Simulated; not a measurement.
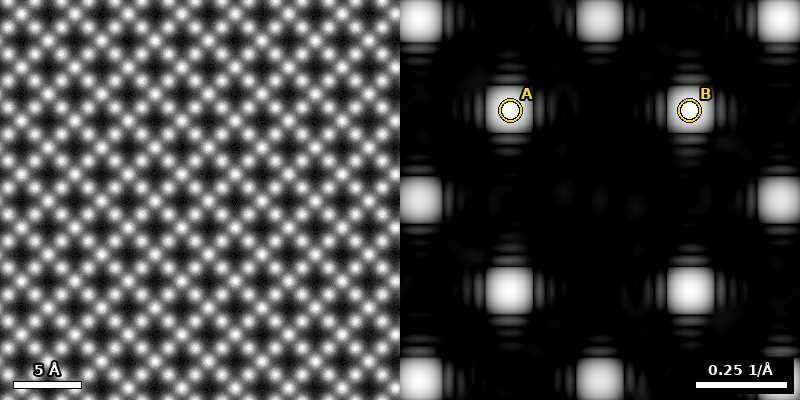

Integrated-DPC-like image of a crystal. Simulated as the projected potential of neutral atoms (B = 0.8 Å²) blurred by a 0.57 Å probe, the thin-sample limit of integrated differential phase contrast. The display is stretched by a gamma of 0.65; percentages refer to the linear signal. Shot noise was added.

The right panel is the modulus of the image's Fourier transform on a logarithmic scale.

**Which lattice spacings do the marked spots stand for, and what angle do A and B enclose?**

A: 2.8 Å, B: 2.8 Å; A and B enclose about 90°.

The crystal is PbAu$_{2}$ (Fd-3m, No. 227) along [001]; the spots are (-2 -2 0) and (-2 2 0). Model: the end point of a relaxation with the program, DFT, PAW plane waves, r2scan, spin-orbit.

Timing: the run behind this (6 atoms in its input) needed 7 min on 2 threads (processor not recorded). The program was a development build.
